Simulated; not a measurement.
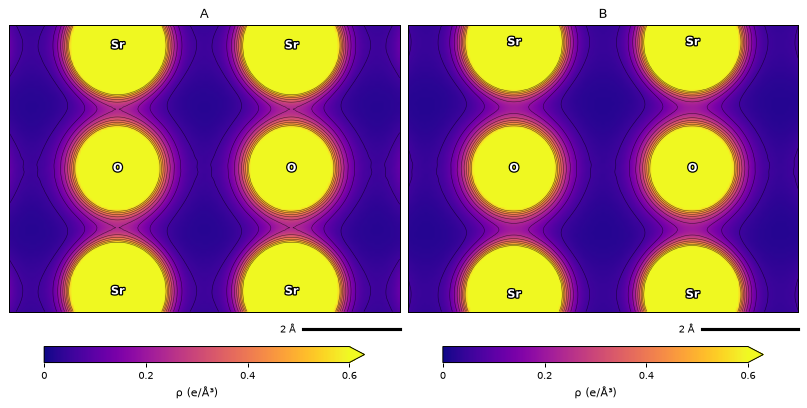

SrO. The valence pseudo-density of two cells that differ in size, on the (101̄) plane of each (indices in the axes of the calculation cell), at one length scale and on one colour scale; one has 16.6 and the other 17.9 Å³ an atom.

These are results of Kohn-Sham DFT of a periodic cell, PBE, spin-orbit coupling, built-in PAW, not measurements.

Which is the denser cell? Describe the effect of the change.

Panel A is the smaller cell, by 8 % in volume. From the larger cell to the smaller, Sr–O goes from 2.62 to 2.55 Å, and the density at its midpoint from 0.21 to 0.25 e/Å³; the pressure goes from −1.8 to 5 GPa.

Cost: of two timed runs behind this (PBE single point with spin-orbit coupling), the shorter took 3.6 s of wall time and the longer 4.2 s, on 2 threads of Arm Neoverse V1. Shared hosts; development build.
